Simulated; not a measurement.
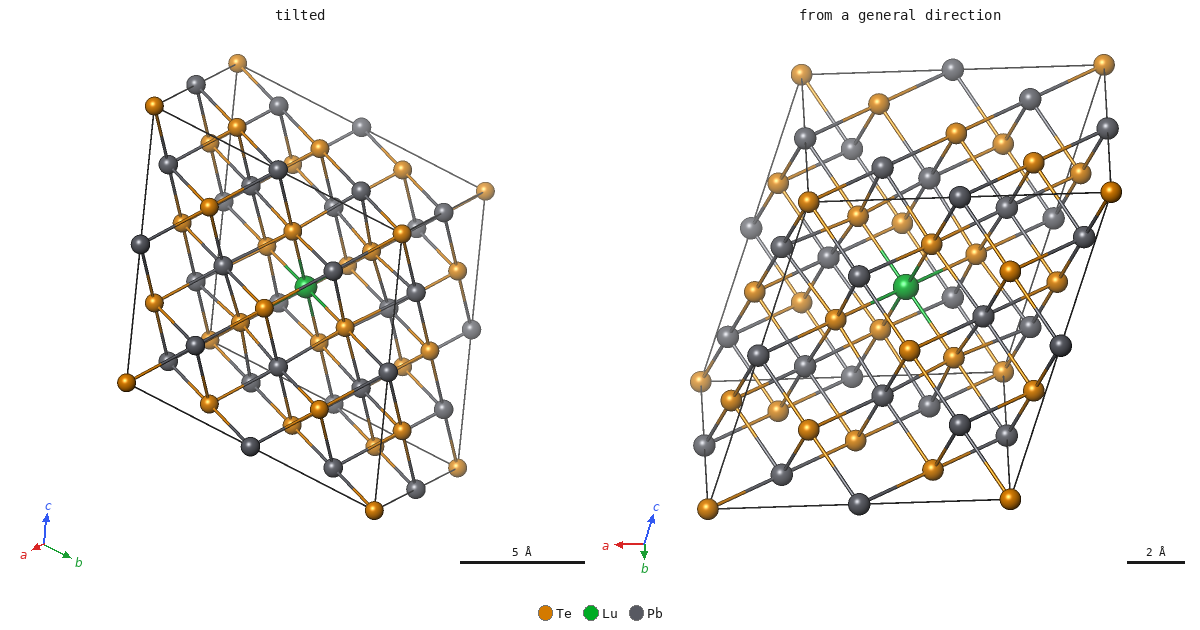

Shown here is a ball-and-stick view of the crystal, taken slightly off an axis and from a general direction. Atoms at the boundary of the supercell (the box) are drawn once for each face, edge or corner they touch. The host is TePb, in a cell of 32 sites, and the cell is neutral.

> What defect is present?

Lutetium on a lead site (a substitutional impurity). It is bonded to six Te in an octahedral arrangement at about 3.1 Å.

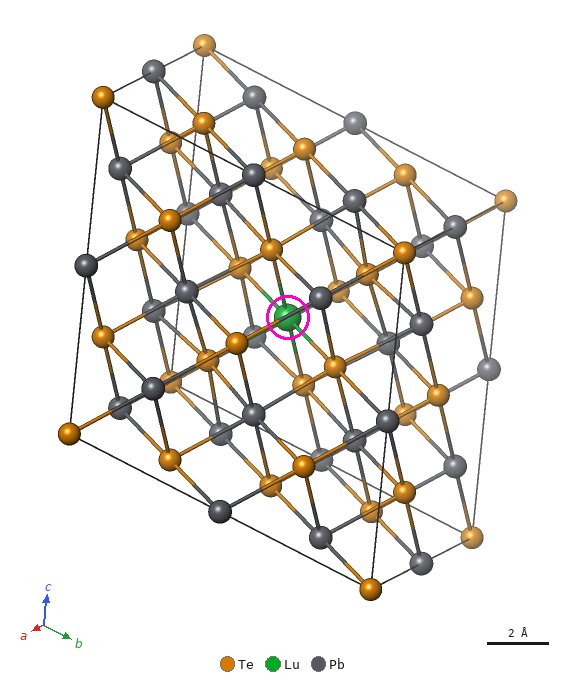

The same cell with a ring at the defect's site.

The atoms were relaxed in the host's cell with DFT PBE, scalar-relativistic, plane waves, PAW.

Cost: the PBE relaxation behind this (32 atoms in its input) took 4.2 min of wall time on 8 threads of Arm Neoverse V1, with a peak memory of 5.3 GiB. The machine was shared with other jobs. The program was a development build.
